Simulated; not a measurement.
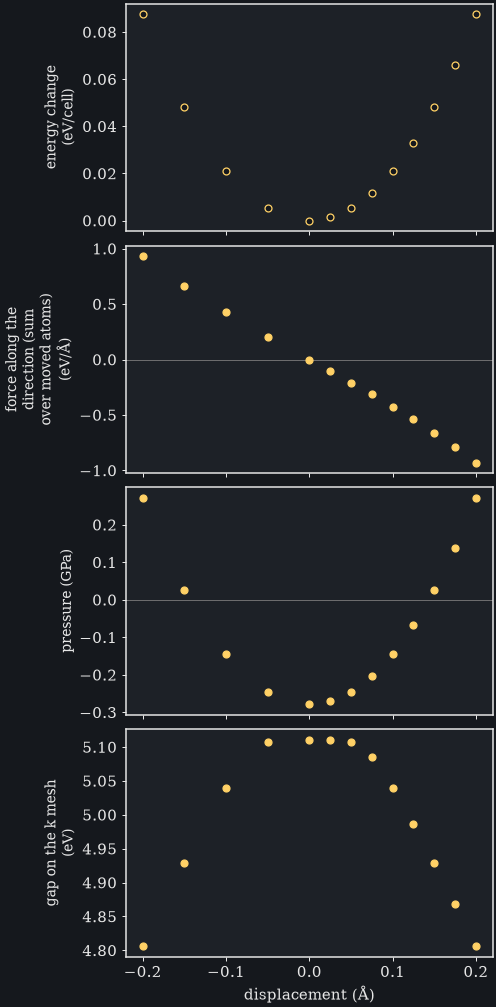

Plotted: energy change, force along the direction (sum over moved atoms), pressure and gap on the k mesh against displacement for MgBr₂, space group P-3m1 (No. 164).

Cell as given: a = 3.810 Å, b = 3.810 Å, c = 6.260 Å, α = 90.00°, β = 90.00°, γ = 120.00°; 3 atoms.

How it was computed, with an electronic-structure code: all atoms of one element of a crystal moved along a line, all else fixed, by plane-wave density functional theory with PAW datasets, free energies less that of the undisturbed cell, pressure positive in compression; scalar-relativistic. Level: r2SCAN, no spin polarisation.

wave cutoff 500 eV; k mesh 6×6×4; occupations Gaussian; smearing width 0.05 eV; k shift (0, 0, 0) (mesh steps); start as given; moved element Mg; direction (−0.7057, −0.4074, 0.5797) (Cartesian unit vector).

The points at displacement −0.15, −0.05, 0.1 and 0.2 follow from computed ones by symmetry.

The numbers behind the figure:

```
displacement (Å)  energy change (eV/cell)  force along the direction (sum over moved atoms) (eV/Å)  pressure (GPa)  gap on the k mesh (eV)
          -0.200                   0.0877                                                     0.93           0.272                   4.806
          -0.150                   0.0480                                                     0.66           0.026                   4.929
          -0.100                   0.0209                                                     0.42          -0.145                   5.040
          -0.050                   0.0052                                                     0.21          -0.245                   5.107
           0.000                   0.0000                                                     0.00          -0.279                   5.111
           0.025                   0.0013                                                    -0.10          -0.270                   5.110
           0.050                   0.0052                                                    -0.21          -0.245                   5.107
           0.075                   0.0117                                                    -0.31          -0.204                   5.086
           0.100                   0.0209                                                    -0.42          -0.145                   5.040
           0.125                   0.0329                                                    -0.54          -0.068                   4.986
           0.150                   0.0480                                                    -0.66           0.026                   4.929
           0.175                   0.0661                                                    -0.79           0.139                   4.869
           0.200                   0.0877                                                    -0.93           0.272                   4.806
```

Limits of the calculation: reference crystal is not relaxed.

Run times: 9 of the runs behind this (r2SCAN single point; inputs of 3 atoms) needed 5.1 to 17 s of wall time each (median 9.8 s), on one thread of Arm Neoverse V2 or virtual AMD Turin (Zen 5). Launch command: `dft run input.yaml --threads 1 --pin off --max-ram 2560MiB --backend cpu --events-out ev --progress --plain --runs-dir out`. The hosts were shared, so the times are rough. The program was a development build.
